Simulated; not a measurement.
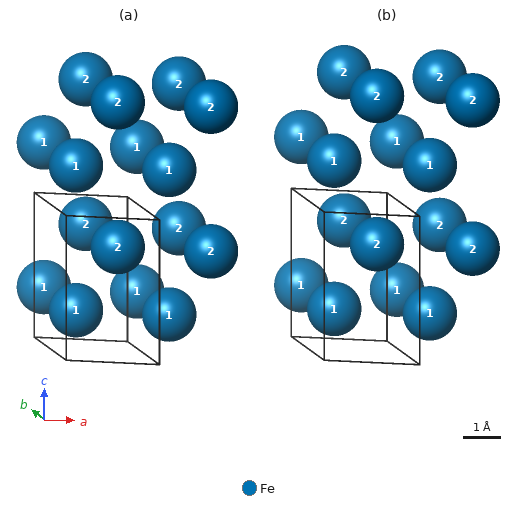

Left: a symmetric starting cell of Fe (made from another compound by putting Fe in place of Os). Right: the same structure after one change, at the same scale. Style: spheres-only. Shown: the cell of the calculation, repeated 2 × 2 × 2 with one cell outlined, slightly off an axis.

Level of theory: DFT PBEsol, scalar-relativistic, plane waves, PAW. Settings: plane-wave cutoff 420 eV; k-point mesh 18 × 18 × 10; occupations gaussian; smearing width 0.1 eV; collinear spin.

> Which change leads from the left to the right?

All lengths are scaled by +2.5 % (volume +7.7 %), the atoms keeping their fractional coordinates. No relaxation follows. The starting cell wasn't computed here and needn't be at equilibrium, so the pressure needn't be due to the change alone.

> What does the change do?

The pressure is −16.8 GPa (not all of it need come from the change, since the unchanged cell can be under pressure at this level too). The principal stresses (compression positive) are −10.5 GPa along c and −19.9 GPa across it. All forces vanish by symmetry. Some distances before and after: Fe–Fe 2.597 → 2.662 Å, Fe–Fe 2.541 → 2.605 Å. The space group stays P6_3/mmc (No. 194).

The PBEsol single point behind this (2 atoms in its input) needed 16 s (wall time) on one thread (processor not recorded). The program was a development build.
